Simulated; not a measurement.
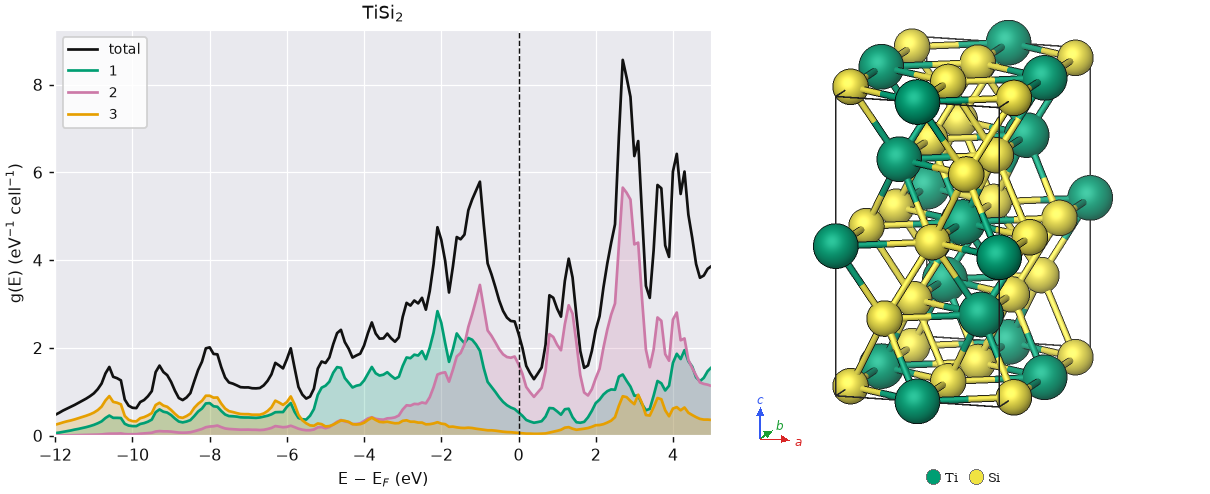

Density of states, beside the structure. Energies are counted from the Fermi level. The partial curves are projected on Löwdin-orthogonalised atomic shells.

Structure: TiSi2, space group Fddd (No. 70), 6 atoms in the primitive cell; a = 5.93 Å, b = 4.89 Å, c = 4.76 Å, α = 75.79°, β = 53.07°, γ = 51.14°.

PBE, built-in PAW, no spin polarisation, no spin-orbit coupling, 7×7×7 k mesh in the self-consistent step, 420 eV cutoff, Fermi-Dirac smearing of 0.05 eV.

Question: The numbered curves are projections. Which is which? The candidates: Si p, Si s, Ti d.

Answer: 1 is Si p; 2 is Ti d; 3 is Si s.

Question: What is the density of states at the Fermi level?

Answer: It is a metal. The density of states at the Fermi level is about 2.2 per eV and cell (mean within 0.25 eV), or 0.37 per atom.

The density of states comes from the program's own step for it, whose mesh and broadening can differ from those of the self-consistent step. The k mesh is thin for a metal, so its Fermi level is uncertain. The cell is a database's computed one.

Run time: the run behind this (6 atoms in its input) took 19 s of wall time on 2 threads of Intel Xeon Platinum 8259CL (Skylake/Cascade Lake), with a peak memory of 0.6 GiB. Command: `dft run input.yaml --threads 2 --pin off --max-ram 5632MiB --backend cpu --events-out ev --progress --plain --runs-dir out`. The host was shared, and the program was a development build.
